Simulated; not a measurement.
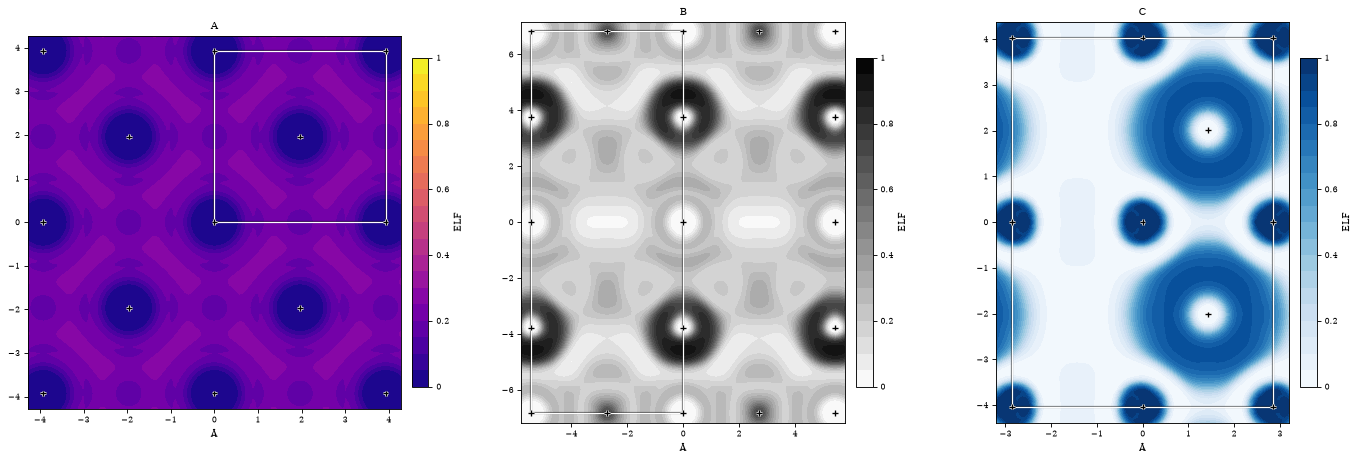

The ELF of 3 systems, each on a plane through atoms (crosses mark nuclei in the plane).

Computed with DFT PBE, scalar-relativistic, plane waves, PAW.

System 1: Li2S, the (011) plane of the conventional cell. Space group Fm-3m; a structure from a database of computed crystals, not necessarily the ambient phase.

System 2: In2Ni3S2, the (010) plane of the conventional cell. Space group R-3m; a structure from a database of computed crystals, not necessarily the ambient phase; computed without spin polarisation.

```cif
data_structure
_symmetry_space_group_name_H-M 'P 1'
_symmetry_Int_Tables_number 1
_cell_length_a 5.4368
_cell_length_b 5.4368
_cell_length_c 13.6451
_cell_angle_alpha 90.000
_cell_angle_beta 90.000
_cell_angle_gamma 120.000
_cell_volume 349.30
loop_
_atom_site_label
_atom_site_type_symbol
_atom_site_fract_x
_atom_site_fract_y
_atom_site_fract_z
_atom_site_occupancy
In1 In 0.33333 0.66667 0.16667 1
In2 In 0.00000 0.00000 0.50000 1
In3 In 0.66667 0.33333 0.83333 1
In4 In 0.00000 0.00000 0.00000 1
In5 In 0.66667 0.33333 0.33333 1
In6 In 0.33333 0.66667 0.66667 1
Ni1 Ni 0.33333 0.16667 0.16667 1
Ni2 Ni 0.00000 0.50000 0.50000 1
Ni3 Ni 0.66667 0.83333 0.83333 1
Ni4 Ni 0.83333 0.16667 0.16667 1
Ni5 Ni 0.50000 0.50000 0.50000 1
Ni6 Ni 0.16667 0.83333 0.83333 1
Ni7 Ni 0.83333 0.66667 0.16667 1
Ni8 Ni 0.50000 0.00000 0.50000 1
Ni9 Ni 0.16667 0.33333 0.83333 1
S1 S 0.66667 0.33333 0.05702 1
S2 S 0.33333 0.66667 0.39035 1
S3 S 0.00000 0.00000 0.72369 1
S4 S 0.00000 0.00000 0.27631 1
S5 S 0.66667 0.33333 0.60965 1
S6 S 0.33333 0.66667 0.94298 1
```

System 3: Zn, the (100) plane of the conventional cell. Space group Fm-3m; a structure from a database of computed crystals, not necessarily the ambient phase.

```
Zn
1.0
     3.92693    0.00000    0.00000
     0.00000    3.92693    0.00000
     0.00000    0.00000    3.92693
Zn
4
Direct
  0.00000 0.00000 0.00000
  0.50000 0.50000 0.00000
  0.50000 0.00000 0.50000
  0.00000 0.50000 0.50000
```

**Match each panel to its system.**

Panel A is system 3, Zn: the plane holds Zn. Zn–Zn (2.78 Å): the ELF is about 0.30 at the midpoint (no localised pair shows between them). Panel B is system 2, In2Ni3S2: the plane holds In, Ni and S. In–S (3.05 Å): the ELF peaks at about 0.90 in the valence shell of S, 0.8 Å from its nucleus, and drops to about 0.15 between the two atoms. Panel C is system 1, Li2S: the plane holds Li and S. Li–S (2.47 Å): the ELF peaks at about 0.85 in the valence shell of S, 0.9 Å from its nucleus, and falls to about 0.05 next to Li (a closed-shell, largely ionic contact).

Time and hardware: 3 timed runs behind this (PBE cell relaxation) took 1.2 s to 4 min of wall time each, on 2 to 4 threads of Arm Neoverse V1 or Arm Neoverse V2. Launch command of the longest: `dft run input.yaml --threads 2 --pin off --max-ram 5120MiB --backend cpu --events-out ev --progress --plain --runs-dir out`. The hosts were shared, and the program was a development build.
